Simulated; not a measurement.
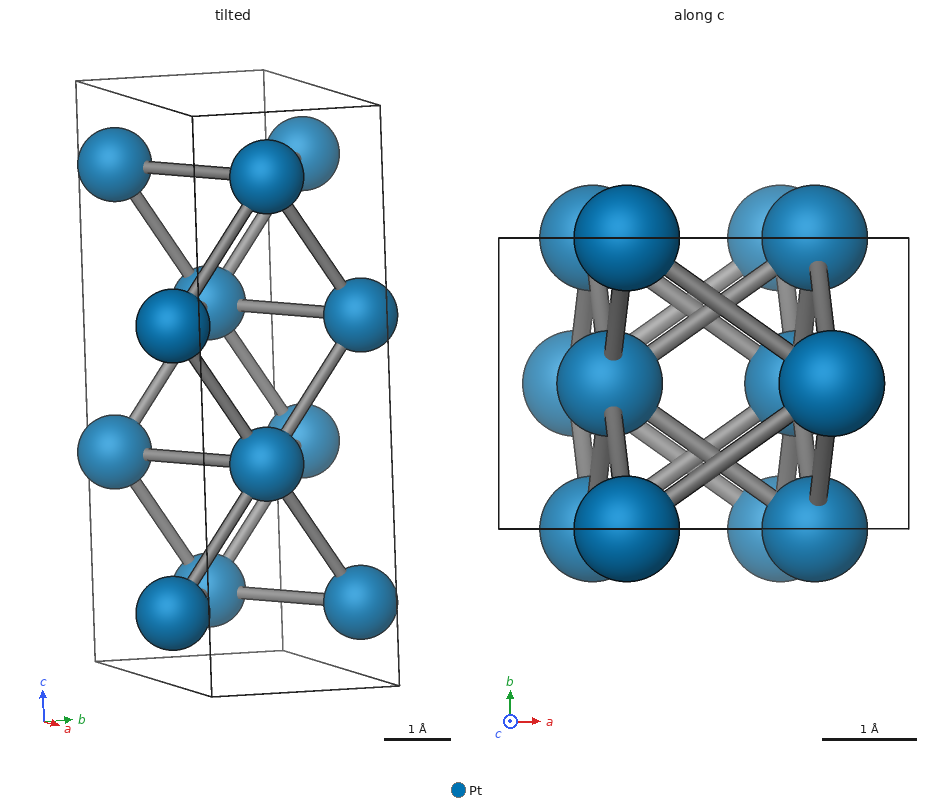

Drawn in the ball-and-stick manner and seen slightly off an axis and along the c axis. The frame is the conventional unit cell; atoms at its boundary are shown with their periodic copies.

Pt, space group C2/m (No. 12), a = 4.41 Å, b = 3.12 Å, c = 8.86 Å, α = 90.00°, β = 94.76°, γ = 90.00°.

The numbers come from DFT PBEsol, scalar-relativistic, plane waves, PAW, using a cutoff energy of 420 eV, k-points about 0.11 Å⁻¹ apart, Gaussian smearing of 0.15 eV, no spin polarisation.

Question: Classify it as metallic or gapped, with the value.

Answer: No gap: in this calculation bands cross the Fermi level.

Question: What pressure does the calculation give for this cell?

Answer: The computed pressure is 0.6 GPa (compressed: it would expand). The stress isn't hydrostatic: its largest component is 1.4 GPa in size.

It goes back to a structure listed in the Materials Project. The cell was then strained or its atoms displaced on purpose. It went into a calculation with the program.

Time and hardware: the PBEsol single point behind this (4 atoms in its input) took 85 s (wall time) on 2 threads of Arm Neoverse V2, with a peak memory of 2.9 GiB. The host was shared, so the time is rough. The program was a development build.
